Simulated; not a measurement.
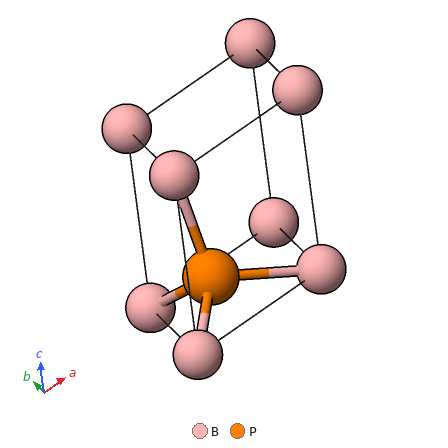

System: interstitial (added P) in BP. The picture shows the cell.

Structure:
```xyz
2
Lattice="0.0000 2.2741 2.2741 2.2741 0.0000 2.2741 2.2741 2.2741 0.0000" Properties=species:S:1:pos:R:3 pbc="T T T"
B     0.0000    0.0000    0.0000
P     1.1370    1.1370    1.1370
```

How it was computed, with an electronic-structure code: charge states of a point defect in a periodic supercell, each relaxed, energies over the elements' standard states with the Fermi level at the host's valence band top, point-charge and potential alignment terms added, no band filling term, levels over that top; plane waves with PAW datasets; energies extrapolated to zero smearing. Level: PBE, allowed.

```
                   setting                                               value
   host atoms in supercell                                                   8
               wave cutoff                                              420 eV
                    k mesh                                               3×3×3
               occupations                                            Gaussian
            smearing width                                             0.01 eV
                   k shift                              (0, 0, 0) (mesh steps)
        start displacement                                                 0 Å
               defect kind                                        interstitial
             added element                                                   P
              defect place  (0.5, 0.5, 0.5) (fraction of the host cell vector)
                  host gap                                            1.249 eV
static dielectric xx yy zz                                  (9.26, 9.26, 9.26)
```

Predict the formation energy of each charge state against the Fermi level.

The stable charge changes at 0.51 eV (+2/+1) above the valence band top. Of the charges run, the lowest is +2 at the valence band top, +1 at mid-gap and +1 at the conduction band bottom, 1.25 eV higher. With the Fermi level at mid-gap the formation energy is 9.4 eV against the elements' standard states.

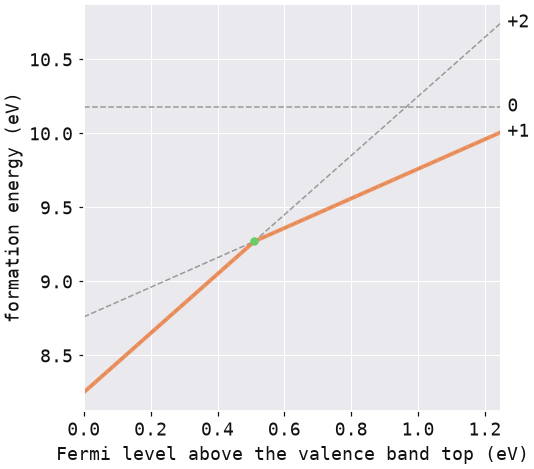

The thick line follows the lowest charge state; the axis spans the host's computed gap.

Caveats: charged cell in a neutralising background; coarse k mesh; fractional moment from partly filled bands; narrow smearing for a metal; potential alignment in doubt; small supercell; starting moments lost; symmetry that the supercell leaves at the site kept.

Wall time of the runs: PBE single point (8 atoms), 0.47 s on 4 threads of Intel Xeon Platinum 8259CL (Skylake/Cascade Lake); PBE relaxation (3 runs, 9 atoms), 1.2 to 5.1 s each on 4 threads of Arm Neoverse V2. Launch command of the longest: `dft run input.yaml --threads 4 --pin off --max-ram 10240MiB --backend cpu --events-out ev --progress --plain --runs-dir out`. This isn't a like-for-like benchmark. The machines were shared with other jobs. The program was a development build.
